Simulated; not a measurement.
System: TiO, space group P-62m (No. 189).

Starting cell:
```
CELL_PARAMETERS angstrom
4.95844 0.00000 0.00000
-2.47922 4.29413 0.00000
0.00000 0.00000 2.83597
ATOMIC_POSITIONS crystal
Ti 0.66667 0.33333 0.50000
Ti 0.33333 0.66667 0.50000
Ti 0.00000 0.00000 0.00000
O 0.60529 0.60529 0.00000
O 0.39471 0.00000 0.00000
O 0.00000 0.39471 0.00000
```

Computed with an electronic-structure code: third-order Birch-Murnaghan fit to density functional energies at scaled volumes of the given relaxed cell, shape and atoms relaxed at each volume (as far as symmetry leaves them free); energies count from the fitted minimum; plane waves with PAW datasets, Γ-centred k mesh. Level: PBEsol, no spin polarisation.

```json
{"setting": "wave cutoff", "value": "420 eV"}
{"setting": "k mesh", "value": "12×12×12"}
{"setting": "occupations", "value": "Gaussian"}
{"setting": "smearing width", "value": "0.1 eV"}
```

What does the calculation give for the energy above the minimum and pressure against volume? The volume takes the values 8.856, 9.158, 9.460, 9.762, 10.064, 10.366, 10.668, 11.070 Å³/atom.

A third-order Birch–Murnaghan fit gives V0 = 10.06 Å³/atom, B0 = 237 GPa and B′ = 4.4. The energy above the minimum is 134.4 meV/atom at volume 8.856 Å³/atom and 62.7 meV/atom at 11.070 Å³/atom; the lowest computed point is at volume 10.064 Å³/atom (0.0 meV/atom), in a single well. The pressure falls from 39.96 GPa at volume 8.856 Å³/atom to −18.28 GPa at 11.070 Å³/atom, and changes sign near 10.06 Å³/atom. The solid is metallic at every point.

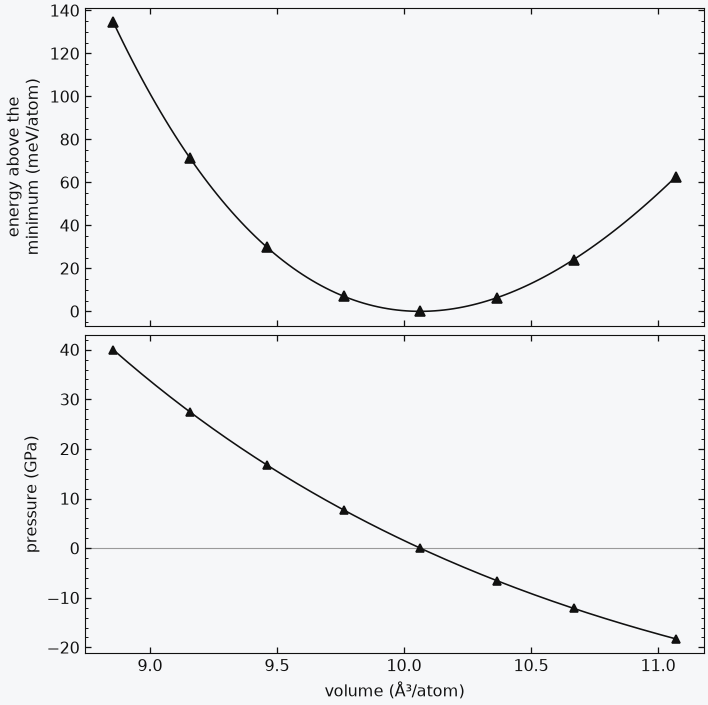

Limits of the calculation: no spin polarisation, a magnetic state may lie lower.

Wall-clock times with 6 atoms in the input, where recorded: PBEsol fixed-volume relaxation (7 runs), 75 s to 1.7 min each on one thread of virtual AMD Turin (Zen 5); PBEsol cell relaxation, 3.7 min on one thread of Arm Neoverse V1. Launch command: `dft run input.yaml --threads 1 --pin off --max-ram 2560MiB --backend cpu --events-out ev --progress --plain --runs-dir out`. The times give a sense of scale, and aren't a controlled comparison. The hosts were shared, and the program was a development build.
